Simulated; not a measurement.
Input

```
crystal:
  lattice:
    - [0.0, 2.8515, 2.8515]
    - [2.8515, 0.0, 2.8515]
    - [2.8515, 2.8515, 0.0]
  atoms:
    - { symbol: "Y", position: [0.5, 0.5, 0.5] }
    - { symbol: Se, position: [0.0, 0.0, 0.0] }
basis:
  ecutwfc: 420
  fft_grid_basis: typed
kpoints:
  mp_grid: { grid: [8, 8, 8] }
hamiltonian:
  xc: pbe
  pseudopotentials: { kind: paw }
scf:
  occupations: { method: gaussian, width: 0.05 }
output:
  forces: true
  stress: true
  eigenvalues: true
  bader: true
  write_density: true
  volumetric_format: npy
  elf: true
```

Run with:

```sh
dft run input.yaml --threads 1 --pin off --max-ram 2560MiB --backend cpu --events-out ev --progress --plain --runs-dir out
```

The picture shows the conventional cell (a = 5.70 Å, b = 5.70 Å, c = 5.70 Å, α = 90.00°, β = 90.00°, γ = 90.00°).

Space group Fm-3m; the calculation finds a residual pressure of about 3 GPa at this fixed cell.

The calculation used DFT PBE, scalar-relativistic, plane waves, PAW.

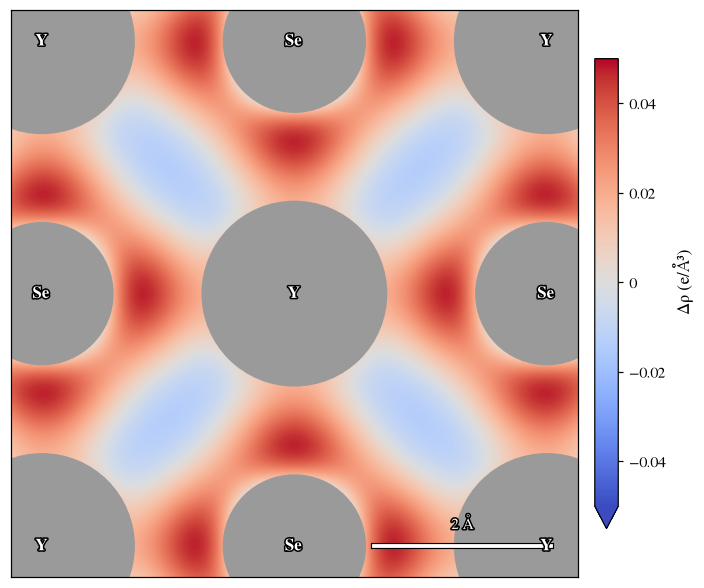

YSe. Density of the crystal less the densities of its Y sublattice and of the rest (Se), each computed alone with the atoms in place (the rest with spin, the Y sublattice without): a map on the (010) plane of the conventional cell, with grey discs over the atomic cores. Cores are masked to 1.0 Å (Y) and 0.8 Å (Se).

In a PAW calculation such maps are meaningful between the atoms, not at the nuclei.

Question: What does the difference density show?

Answer: Over the whole cell, outside the masked cores, the largest gain, 0.05 e/Å³, lies 1.2 Å from a selenium nucleus and 1.7 Å from an yttrium one, and the largest loss, 0.03 e/Å³, lies 2.4 Å from an yttrium nucleus and 2.4 Å from a selenium one.
- About 0.3 e is rearranged for each Y atom.
- By Bader's partition Y carries +1.59 e, so it gives electrons to the rest.

Question: What is E(crystal) − E(Y sublattice) − E(rest) for each Y atom?

Answer: E(crystal) − E(Y sublattice) − E(rest) is −5.9 eV for each Y atom (negative: bound). The references are the frozen sublattices, not the elements, so this isn't a formation energy. A moment in a sublattice run without spin would make it less negative.

Run times: 20 s (whole crystal), 9.9 s (the rest) and 4.2 s (sublattice Y), on 1 thread of Arm Neoverse N1, on a shared host.
